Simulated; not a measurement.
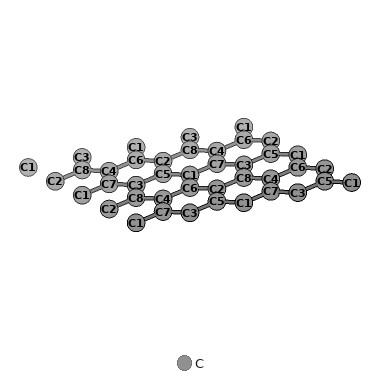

The system is CO on a two-dimensional sheet of C (8 atoms of substrate and one adsorbate in a 2 × 2 cell); the picture shows it without the atoms that are moved over the map. CO is moved over the surface cell; relaxed at each place: the height of the adsorbate's atoms; substrate rigid; the origin of the map has the adsorbate above C1. Places are given modulo a cell vector. The map is drawn in real space over the plane of the surface. The scan uses a 6 × 6 grid; 7 points were computed and 29 follow by symmetry. Places are given in fractions of the 1 × 1 surface cell. Energies: meV, counted from the lowest grid point. Method: DFT PBE+D3(BJ), scalar-relativistic, plane waves, PAW. Settings: cutoff 420 eV, k-mesh 6×6×1, gaussian smearing 0.1 eV, no spin polarisation.

Range: position of C9 along the first surface vector from 0.000 to 0.833; position of C9 along the second surface vector from 0.000 to 0.833.

### Predict the map.

The lowest grid point is at a sixfold hollow, (2/6, 4/6) of the cell vectors. No other kind of well shows on this grid. The highest grid point, the top site over a surface C atom, (0/6, 0/6) of the cell vectors, lies 16.0 meV above the lowest. On the interpolated surface the easiest way out of the lowest well to its copy in the next cell or period passes a barrier of about 15 meV.

```
second ↓, first →   0/6   1/6   2/6   3/6   4/6   5/6
              5/6  14.7  10.2   4.5   4.5  10.2  14.7
              4/6  11.7   4.5   0.0   4.5  11.7  14.7
              3/6  10.2   4.5   4.5  10.2  14.7  14.7
              2/6  11.7  10.2  11.7  14.7  16.0  14.7
              1/6  14.7  14.7  14.7  14.7  14.7  14.7
              0/6  16.0  14.7  11.7  10.2  11.7  14.7
```

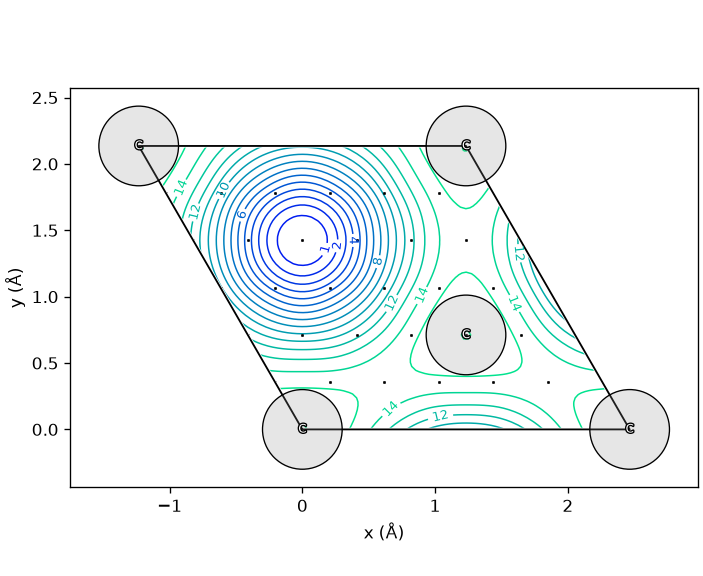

Drawn: contour lines labelled in meV, dots at the grid points, labelled circles for the atoms of the top layer, the outline of one cell of the plane. Between grid points the surface is interpolated.

Time for the 7 points that were run: 16 min on 1 thread of Arm Neoverse V1, with other jobs on the host.

PAW datasets: the set soft_1.
